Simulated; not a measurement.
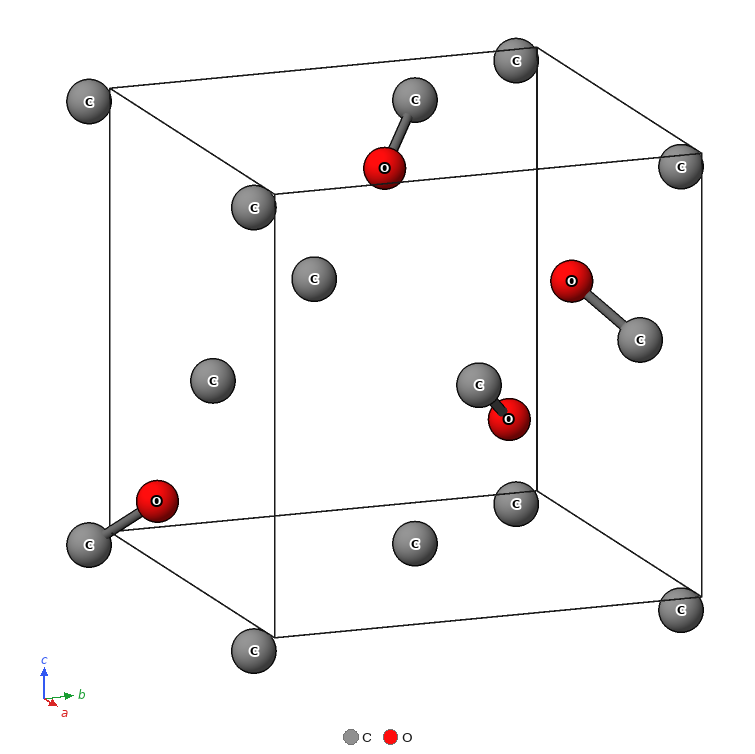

Ball-and-stick representation of a periodic structure, projected slightly off an axis. The conventional unit cell is drawn as a box. Cell: a = 5.63 Å, b = 5.63 Å, c = 5.63 Å, α = 90.00°, β = 90.00°, γ = 90.00°.

Its origin is a structure as deposited in the Crystallography Open Database. The atoms were relaxed in a fixed cell with DFT, PAW plane waves, r2SCAN.

> Describe the arrangement of the atoms.

The structure is one of CO. The symmetry is that of P2_13 (No. 198), on a primitive cubic lattice. In the cell are 4 C, 4 O, which makes 4 formula units. C is linked to one O at about 1.1 Å. The O atoms are each bonded to one C at about 1.1 Å. The bonds build separate CO groups.

The numbers come from DFT, PAW plane waves, r2SCAN, using a kinetic-energy cutoff of 500 eV, a 5×5×5 sampling of the Brillouin zone, Fermi-Dirac smearing of 0.1 eV, no spin polarisation.

> Is the electronic structure metallic or gapped?

An insulator at this level, with a gap of 6.71 eV on the k-mesh.

> How are the electrons shared out in a Bader analysis?

C +1.21 e; O -1.21 e.

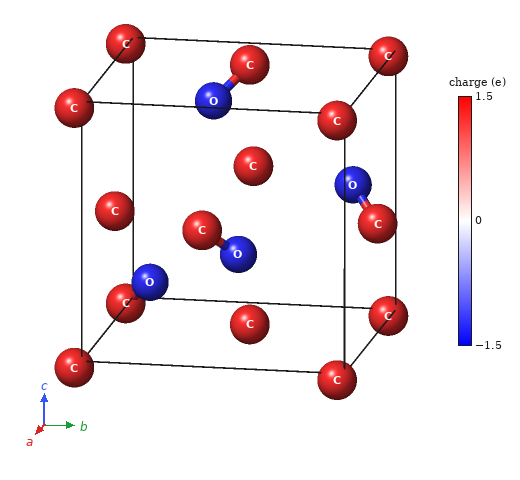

The atoms coloured by those charges. The run's cell of 8 atoms is drawn.

> Is this the optimised geometry for these settings?

Yes. All forces vanish to within 0.01 eV/Å. The pressure is 0.1 GPa, close to zero.

Time and hardware: the run behind this (8 atoms in its input) took 1.8 min of wall time on 2 threads of Intel Xeon Platinum 8375C (Ice Lake), with a peak memory of 0.85 GiB. Command: `dft run input.yaml --threads 2 --pin off --max-ram 3584MiB --backend cpu --events-out ev --progress --plain --runs-dir out`. The host was shared with other jobs. The program was a development build.
